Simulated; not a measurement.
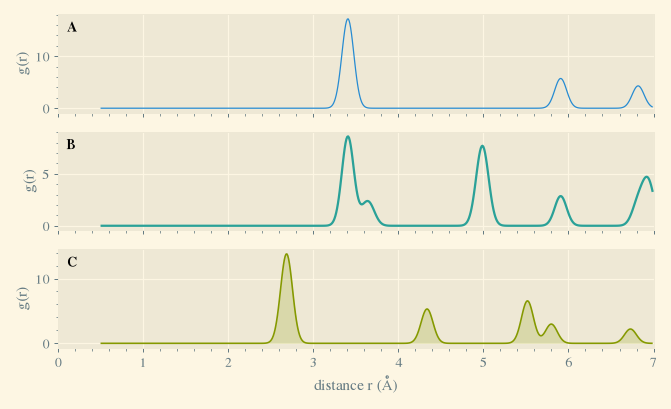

Element-resolved g(r), computed from the atomic positions of Te₂Mo, each distance broadened by a Gaussian of σ = 0.07 Å. Basis of the simulation: the geometry relaxed at fixed volume with DFT PBE+D3(BJ), scalar-relativistic, plane waves, PAW.

Space group P-6m2 (No. 187). a = 3.411 Å, b = 3.411 Å, c = 7.286 Å, α = 90.00°, β = 90.00°, γ = 120.00°
```tsv
atom	site	symmetry	x	y	z
Te	2h	3m.	0.3333	0.6667	0.7483
Mo	1a	-6m2	0.0000	0.0000	0.0000
```

### Assign each lettered curve to its atom pair.

panel A is Mo–Mo (first distance 3.41 Å); panel B is Te–Te (first distance 3.41 Å); panel C is Te–Mo (first distance 2.69 Å).

### Give the first two coordination shells of each pair (distances closer than 0.12 Å counted as one shell; neighbours averaged over all atoms of the first element).

```
 pair  first shell (Å)  neighbours in it  second shell (Å)  neighbours in the second
Mo–Mo             3.41       6 Mo per Mo              5.91                         6
Te–Te             3.41       6 Te per Te         3.62–3.67                         2
Te–Mo             2.69       3 Mo per Te              4.34                         3
```

The PBE+D3(BJ) fixed-volume relaxation behind this (3 atoms in its input) needed 48 s (wall time) on one thread of Arm Neoverse V2. The command was `dft run input.yaml --threads 1 --pin off --max-ram 2560MiB --backend cpu --events-out ev --progress --plain --runs-dir out`. The host was shared, so the time is rough. The program was a development build.
